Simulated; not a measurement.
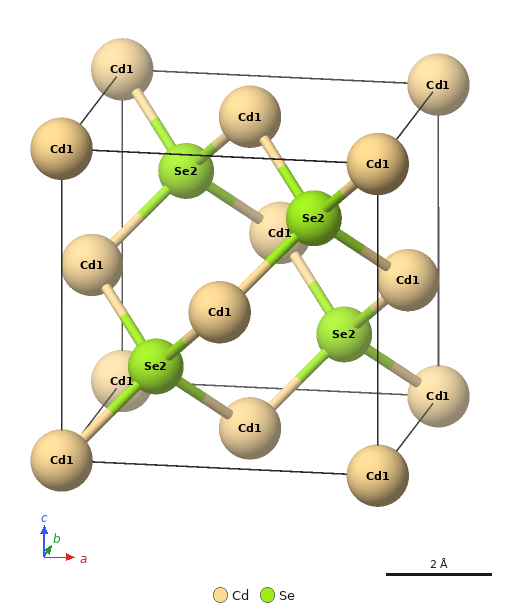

Reference structure: a symmetric starting cell of CdSe. A ball-and-stick model of the conventional cell (4 times the calculation's cell), seen slightly off an axis. Lengths and directions refer to the drawn axes.

Theory: DFT r2SCAN, scalar-relativistic, plane waves, PAW. Set-up: plane-wave cutoff 500 eV; k-point mesh 10 × 10 × 10; occupations gaussian; smearing width 0.05 eV; no spin polarisation.

The variant: All lengths are scaled by +1.8 % (volume +5.6 %), the atoms keeping their fractional coordinates. No relaxation follows. The starting cell wasn't computed here and needn't be at equilibrium, so the pressure needn't be due to the change alone.

### What does the calculation give for the changed structure?

The pressure is −2.6 GPa (not all of it need come from the change, since the unchanged cell can be under pressure at this level too). All forces vanish by symmetry. Among the bonded contacts that change: Cd–Se 2.659 → 2.708 Å. The space group stays F-43m (No. 216).

The changed structure in the same view:

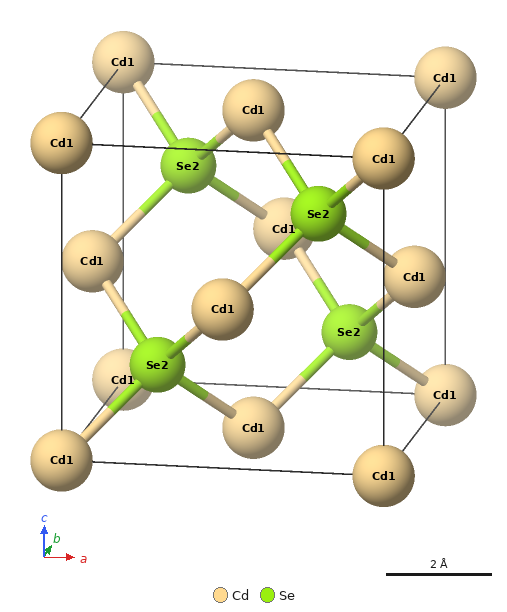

The r2SCAN single point behind this (2 atoms in its input) needed 29 s of wall time on one thread (processor not recorded). Launch command: `dft run input.yaml --threads 1 --pin off --max-ram 1331MiB --backend cpu --events-out ev --progress --plain --runs-dir out`. The program was a development build.
